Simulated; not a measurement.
**VO₂: single-point calculation**

System: VO₂ (6 atoms in the cell).
Method: DFT PBE, scalar-relativistic, plane waves, PAW, no spin polarisation.

The structure derives from an entry of the Crystallography Open Database. Figures and captions count atoms from 1; the log counts them from 0 in places.

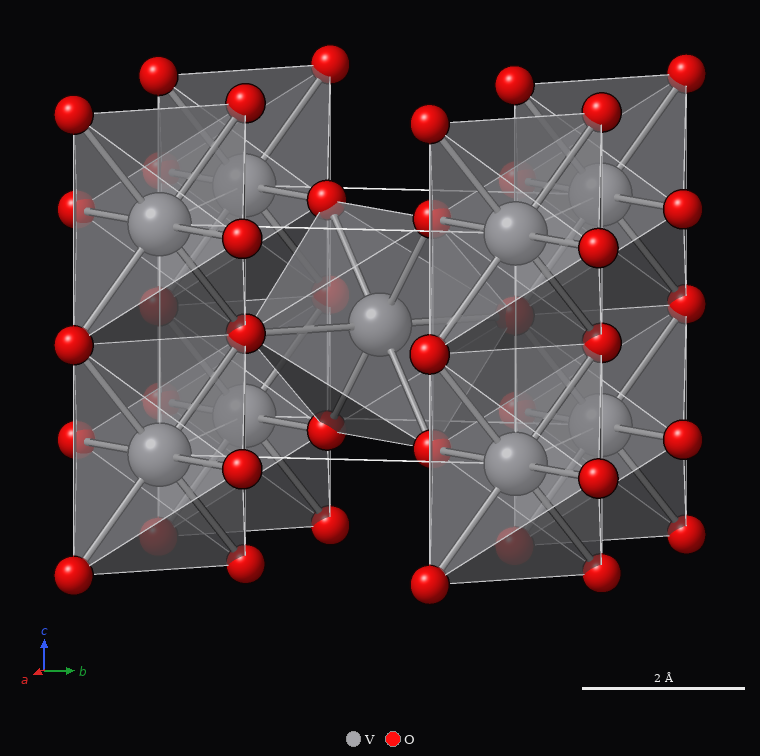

*The structure as given in the input (polyhedral view of the cell of the calculation, seen slightly off an axis; polyhedra are completed across the faces of the cell).*

## Key numbers

```json
{"quantity": "outcome", "value": "converged"}
{"quantity": "space group (tolerance 0.01 Å)", "value": "P4₂/mnm (136)"}
{"quantity": "electrons treated", "value": "50"}
{"quantity": "free energy", "value": "−8098.5014 eV"}
{"quantity": "Fermi energy", "value": "11.356 eV"}
{"quantity": "gap on the k-point mesh", "value": "none (metallic)"}
{"quantity": "pressure", "value": "2.19 GPa"}
{"quantity": "largest force (length of the vector)", "value": "0.535 eV/Å"}
{"quantity": "hardware", "value": "8 threads of Arm Neoverse V1, 24 GiB of memory available, shared host"}
{"quantity": "wall time", "value": "1.1 s (CPU time 3.5 s)"}
{"quantity": "peak memory", "value": "0.4 GiB"}
```

## Remarks

The run has no spin polarisation, so a magnetic state may lie lower.

## Input
```yaml
crystal:
  lattice:
    - [4.53, 0.0, 0.0]
    - [0.0, 4.53, 0.0]
    - [0.0, 0.0, 2.869]
  atoms:
    - { symbol: V, position: [0.0, 0.0, 0.0] }
    - { symbol: V, position: [0.5, 0.5, 0.5] }
    - { symbol: O, position: [0.305, 0.305, 0.0] }
    - { symbol: O, position: [0.195, 0.805, 0.5] }
    - { symbol: O, position: [0.695, 0.695, 0.0] }
    - { symbol: O, position: [0.805, 0.195, 0.5] }
basis:
  ecutwfc: 420
kpoints:
  mp_grid: { grid: [4, 4, 6] }
hamiltonian:
  xc: pbe
scf:
  occupations: { method: gaussian, width: 0.1 }
output:
  forces: true
  stress: true
  eigenvalues: true
```

Command:
```bash
dft run input.yaml --threads 8 --pin off --max-ram 20480MiB --backend cpu --events-out ev --progress --plain --runs-dir out
```

## Log
```
Engine: dft, aarch64-unknown-linux-gnu
Pseudopotentials: kind: paw
Pseudopotential: V, paw, valence charge 13, recommended cutoff 420 eV (normal), V.paw
Pseudopotential: O, paw, valence charge 6, recommended cutoff 420 eV (normal), O.paw
Functional definition: PBE
  parameter kappa = 0.804
  parameter beta = 0.06672455060314922
  exchange = pbe_x(kappa = kappa, mu = beta*pi^2/3)
  correlation = pbe_c(beta = beta)
Crystal: 6 atoms, lattice volume = 58.874 Å³
Basis set: ecut = 420 eV, 1153 PW (Γ), exchange–correlation on 64×64×40 points (8 copies of the dense FFT grid, shifted against one another)
Bands: 31, of which v1, the nominal top of the filled ones, is band 25 counted from 1 (24 counted from 0)
Symmetry: 16 space group operations
Space group: P42/mnm (ITA 136), of the structure as read, at distance tolerance 3.9e-5 Å
k-points: 24 of 96
Non-local potential: V, projectors of the file, l = 0: 3, l = 1: 2, l = 2: 3, l = 3: 1
Non-local potential: O, projectors of the file, l = 0: 2, l = 1: 2, l = 2: 1
PAW form: soft (Blöchl's): semilocal exchange-correlation on the pseudo side does not see the compensation charge
PAW one-centre angular grid: V, 590 points (default); XC on 64 Gauss nodes
PAW one-centre angular grid: O, 110 points (default); XC on 64 Gauss nodes
Initial density: superposition of atomic densities (neutral atoms: chi_scale 0, normalization atom), corrected by the library's trained network
Initial wavefunctions: pseudopotential atomic-orbital guess
Functional: x = pbe(κ = 0.804, μ = 0.2195149727645171), c = pbe(β = 0.06672455060314922)
SCF iter   1: F=—  HF=-8098.506106 eV  |F-HF|=—  |Δ(HF+E_count)|=         —  Δρ=9.95e-3  dr2=2.05e-2  ethr=1.77e-3  ⟨swp⟩=5.2  Hψ=2674  notcnv=0
preconditioner: auto → LDOS  [metal: Δε(μ)=0.068 eV  Ē_g=9.057 eV  σ=0.100 eV  W_gap=0.37  n_scr=18 (ndim 8)  ℏωp=28.2 eV  f_vac=0.028  D(μ)=6.37/eV (n_scr^D=80)  β→1.0]
SCF iter   2: F=—  HF=-8098.504063 eV  |F-HF|=—  |Δ(HF+E_count)|=   2.04e-3  Δρ=4.76e-3  dr2=5.35e-3  ethr=4.10e-5  ⟨swp⟩=2.1  Hψ=1492  notcnv=0
SCF iter   3: F=—  HF=-8098.501444 eV  |F-HF|=—  |Δ(HF+E_count)|=   2.62e-3  Δρ=6.38e-4  dr2=9.83e-5  ethr=1.07e-5  ⟨swp⟩=2.0  Hψ=1295  notcnv=0
SCF iter   4: F=—  HF=-8098.501405 eV  |F-HF|=—  |Δ(HF+E_count)|=   3.98e-5  Δρ=1.18e-4  dr2=2.91e-6  ethr=1.97e-7  ⟨swp⟩=2.4  Hψ=1194  notcnv=0
iter 5 did not close the SCF: its close was put off for the readings that it lacked (scf_convergence_deferred on its scf_iter line)
SCF iter   5: F=-8098.501404 eV  HF=-8098.501404 eV  |F-HF|=6.00e-8  |Δ(HF+E_count)|=   5.23e-7  Δρ=1.36e-5  dr2=4.42e-8  ethr=5.82e-9  ⟨swp⟩=2.0  Hψ=1278  notcnv=0
SCF iter   6: F=-8098.501404 eV  HF=-8098.501404 eV  |F-HF|=4.89e-9  |Δ(HF+E_count)|=   6.97e-8  Δρ=3.34e-6  dr2=2.90e-9  ethr=8.84e-11  ⟨swp⟩=4.0  Hψ=2730  notcnv=0
SCF 1 converged in 6 iterations: F = -8098.501404 eV  dr2 = 2.90e-9
  greatest PAW one-centre occupation: 1.000 electrons in one spin orbital (limit 2), on the V atom at site 1 (counted from 0), in its partial waves of l = 0
SCF converged after 6 iterations
Free energy (F): -8098.501404 eV
Harris-Foulkes:  -8098.501404 eV  (|F-HF|=4.89e-9)
Internal energy: -8098.470475 eV  (E = F + TS)
E sigma→0 (E₀):  -8098.485940 eV
Entropy (-TS):   -0.030929 eV (-5.155 meV/atom)
Fermi energy:    11.356078 eV
--- Per-component energies (eV) ---
  E_band       = -442.273424
  E_kinetic    = 1371.036609
  E_local      = -3566.334017  (includes V_loc(G=0)·N_el)
  E_nonlocal   = 91.525466
  E_hartree    = 1447.675359
  E_xc         = -555.530018
  E_vxc        = -706.765598  (∫ρ·V_xc dr)
  E_paw        = -2851.095313  (= ΣΔE_a)
  E_vpaw       = -527.096371  (= ΣTr[D̂ρ^β])
  E_aug_tail   = 0.010313  (compensation charges beyond the density's cutoff)
  E_ewald      = -4035.758874
  E_smearing   = -0.030929  (= −TS)
  E_closure    = -0.000000  (closes the sum)
  Σ components = -8098.501404   (vs F -8098.501404, Δ=0.00e0)
--- Forces (eV/Å), atoms counted from 1 ---
  atom   1  V      0.00000000    -0.00000000     0.00000000
  atom   2  V      0.00000000     0.00000000     0.00000000
  atom   3  O     -0.37825249    -0.37825249     0.00000000
  atom   4  O      0.37825249    -0.37825249     0.00000000
  atom   5  O      0.37825249     0.37825249     0.00000000
  atom   6  O     -0.37825249     0.37825249     0.00000000
  max |Σ_I F_I| component: 5.55e-17 eV/Å
--- Stress (GPa, compression-positive) ---
        4.966688       0.000000       0.000000
        0.000000       4.966688       0.000000
        0.000000       0.000000      -3.361837
  P = ⅓ Tr σ = 2.1905 GPa (21.905 kbar)
--- Band table (eV; the first three rows and the last of 24) ---
  k-point 0: bands = ["-54.4409", "-54.4311", "-28.3251", "-28.3031", "-28.2308", "-28.2308", "-28.1377", "-28.1377", "-9.0755", "-7.6627", "-7.0508", "-7.0508", "3.3221", "3.8772", "4.3725", "5.4880", "5.4880", "6.6742", "6.6742", "7.4520", "8.8462", "9.0888", "9.0888", "9.4630", "10.7931", "11.0010", "11.2945", "11.2945", "11.4340", "13.2646", "13.5142"]
  k-point 1: bands = ["-54.4323", "-54.4238", "-28.4105", "-28.3921", "-28.2128", "-28.2128", "-28.1309", "-28.1309", "-8.7894", "-7.5236", "-7.1564", "-7.1564", "3.7216", "4.1736", "4.7094", "5.1859", "5.1859", "6.6046", "7.2086", "7.2086", "7.7235", "8.4512", "8.4512", "9.3680", "11.2182", "11.2221", "11.4043", "11.7369", "11.7369", "13.3033", "13.6719"]
  k-point 2: bands = ["-54.4146", "-54.4096", "-28.5773", "-28.5675", "-28.1767", "-28.1767", "-28.1171", "-28.1171", "-8.1120", "-7.3685", "-7.3685", "-7.3244", "4.5791", "4.7434", "5.1833", "5.1833", "5.4304", "5.6711", "6.1708", "7.2516", "7.2516", "7.7427", "7.7427", "8.5570", "11.2868", "11.5276", "12.0603", "12.3761", "12.3761", "12.7200", "14.2084"]
  k-point 23: bands = ["-54.4041", "-54.4041", "-28.6560", "-28.6560", "-28.1599", "-28.1599", "-28.1108", "-28.1108", "-7.5766", "-7.5766", "-7.3613", "-7.3613", "4.5000", "4.5000", "4.5271", "4.5271", "5.7535", "5.7535", "6.4552", "6.4552", "8.1689", "8.1689", "8.7320", "8.7320", "11.5920", "11.5920", "12.0194", "12.0194", "12.1140", "12.1140", "14.8203"]
```

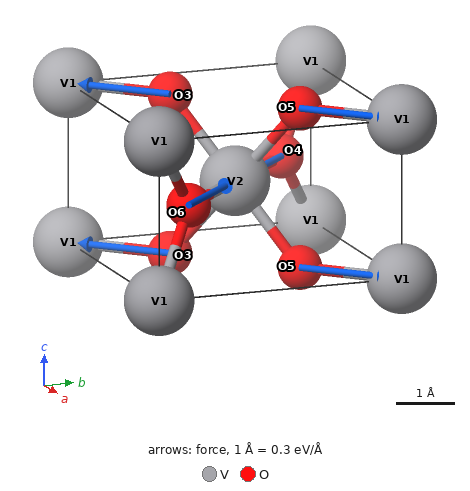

*Forces on the atoms as blue arrows (ball-and-stick view of the cell of the calculation, seen slightly off an axis; atoms are numbered from 1 in the order of the input).*

The largest act on all 4 O atoms (0.53 eV/Å). The geometry is not a stationary point of this energy.

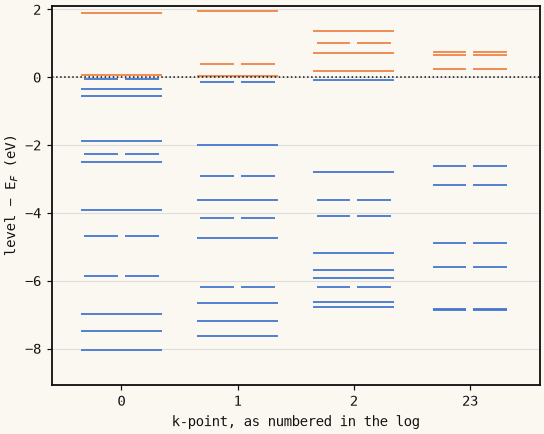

*Kohn–Sham levels near the Fermi level (dotted) at the few k-points that the log prints; levels within 0.02 eV of each other stand side by side.*

The system is metallic on the full mesh.
